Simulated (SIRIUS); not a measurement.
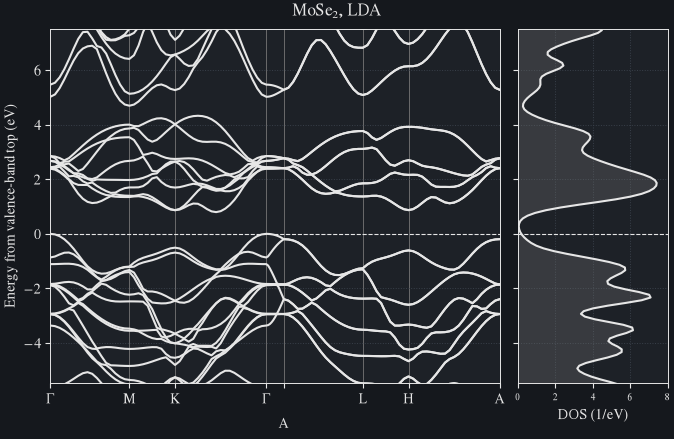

Band structure and density of states. Energies are counted from the top of the valence band. The path runs straight from each named point to the next. The DOS curve is built from the levels of the k mesh with Gaussians 0.55 eV wide, which also blur the band edges; ripples of that width can come from the mesh.

Question: What lattice type does the k path imply?

Answer: A hexagonal (primitive) lattice: the path Γ–M–K–Γ–A–L–H–A runs through the special points of its Brillouin zone.

System: MoSe₂, space group P6_3/mmc, 6 atoms in the cell.

```xyz
6
Lattice="3.2880 0.0000 0.0000 -1.6440 2.8475 0.0000 0.0000 0.0000 12.9000" Properties=species:S:1:pos:R:3 pbc="T T T"
Mo    1.6440    0.9492    9.6750
Mo    0.0000    1.8983    3.2250
Se    1.6440    0.9492    4.8375
Se    0.0000    1.8983   11.2875
Se    1.6440    0.9492    1.6125
Se    0.0000    1.8983    8.0625
```

Level of theory: LDA, all-electron FP-LAPW, no spin polarisation, no spin-orbit coupling, 9×9×2 k mesh, Fermi-Dirac smearing of 0.05 eV; code SIRIUS.

Question: Is there a gap? Give its size, its kind and where the band edges lie.

Answer: A semiconductor. The gap along this path is 0.80 eV and indirect, from the valence-band top at Γ to the conduction-band bottom between K and Γ; the smallest direct gap is 1.37 eV, at K. At K the lowest conduction band lies only 0.07 eV higher.

Question: What are the direct gaps at L, M and H?

Answer: The direct gaps are 2.63 eV at L, 2.55 eV at M and 1.48 eV at H.

Question: How many bands meet at the valence-band top?

Answer: The top valence level at Γ is a single band, not degenerate (spin aside).

The cell's inner coordinates are idealised or old. Spin-orbit coupling is left out, which matters for Mo and Se. LDA, GGA and most meta-GGA functionals understate gaps.

Timing: a run of the LDA band structure behind this (6 atoms in its input) needed 13 min of wall time on one thread of Arm Neoverse V1. The host was shared with other jobs, which can slow a run.
